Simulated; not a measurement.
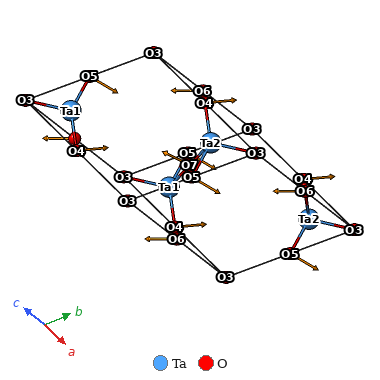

The system is Ta2O5 (I4/mmm, No. 139; 7 atoms in the cell); the picture shows the reference structure; orange arrows give the pattern of the mode. 
- The energy is mapped over a normal mode and a strain (zone-centre modes of the 7-atom cell of this scan) (x along [1 0 0], y along [0 1 0], z along [0 0 1] of the conventional cell).
- The first coordinate is: amplitude of mode 1 (178i cm⁻¹), largest displacement in the unstrained cell; the second: equal normal strain along x and y.
- Nothing is relaxed (the pattern is fixed in fractional coordinates).
- The scan uses a 7 × 7 grid; 28 points were computed and 21 follow by symmetry.
- Points are written as (first, second).
- Energies: eV per cell, counted from the relaxed high-symmetry cell.
- All numbers below come from DFT PBEsol, scalar-relativistic, plane waves, PAW. Settings: cutoff 520 eV, k-mesh 8×8×8, gaussian smearing 0.05 eV, no spin polarisation.

Its coordinates:

```yaml
crystal:
  lattice:
    - [-2.62052, 2.62052, 4.78842]
    - [2.62052, -2.62052, 4.78842]
    - [2.62052, 2.62052, -4.78842]
  atoms:
    - { symbol: Ta, position: [0.19675, 0.19675, 0.00000] }
    - { symbol: Ta, position: [0.80325, 0.80325, 0.00000] }
    - { symbol: O, position: [0.00000, 0.00000, 0.00000] }
    - { symbol: O, position: [0.50000, 0.00000, 0.00000] }
    - { symbol: O, position: [0.00000, 0.50000, 0.00000] }
    - { symbol: O, position: [0.00000, 0.00000, 0.50000] }
    - { symbol: O, position: [0.50000, 0.50000, 0.50000] }
```

Range: amplitude of mode 1 (178i cm⁻¹), largest displacement in the unstrained cell from −0.51 to 0.51 Å; equal normal strain along x and y from −4.00 to 4.00 %.

What will the energy surface look like?

The lowest grid point is at (−0.51 Å, −4.00 %), −0.45 eV from the relaxed high-symmetry cell. It lies at the edge of the scanned range, so the true minimum may lie outside. The reference structure, at (0.00 Å, 0.00 %), is a saddle of this map. The highest grid point, (−0.51 Å, 4.00 %), lies 1.80 eV above the lowest. The reference (I4/mmm) is not the lowest structure on this map: a distortion lowers the energy (space group I-42m at the lowest grid point). The gap on the k-mesh is 2.8 eV at the lowest point and runs from 1.5 to 2.8 eV over the map.

| second ↓, first → | −0.51 | −0.34 | −0.17 | 0.00 | 0.17 | 0.34 | 0.51 |
| --- | --- | --- | --- | --- | --- | --- | --- |
| 4.00 | 1.36 | 0.80 | 0.61 | 0.58 | 0.61 | 0.80 | 1.36 |
| 2.67 | 0.84 | 0.37 | 0.26 | 0.27 | 0.26 | 0.37 | 0.84 |
| 1.33 | 0.39 | 0.04 | 0.02 | 0.07 | 0.02 | 0.04 | 0.39 |
| 0.00 | 0.03 | −0.19 | −0.09 | 0.00 | −0.09 | −0.19 | 0.03 |
| −1.33 | −0.24 | −0.30 | −0.07 | 0.07 | −0.07 | −0.30 | −0.24 |
| −2.67 | −0.40 | −0.28 | 0.11 | 0.31 | 0.11 | −0.28 | −0.40 |
| −4.00 | −0.45 | −0.11 | 0.45 | 0.73 | 0.45 | −0.11 | −0.45 |

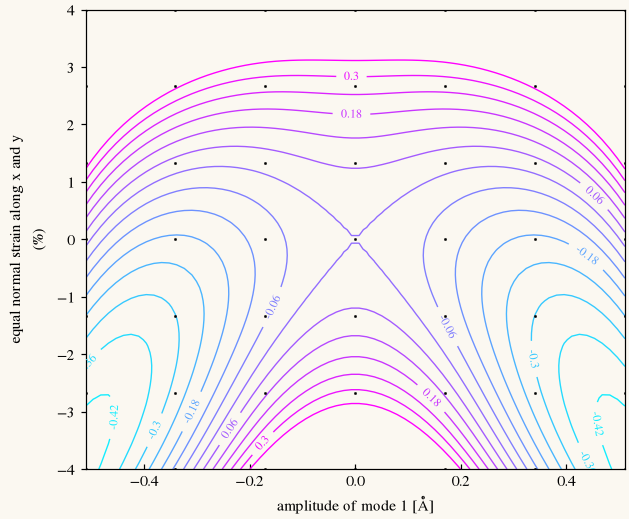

Drawn: contour lines labelled in eV (none above 0.36), dots at the grid points. Between grid points the surface is interpolated.

The whole map (28 points run) took 13 min on 2 threads of Arm Neoverse N1 (shared host).

PAW datasets: the set soft_1.
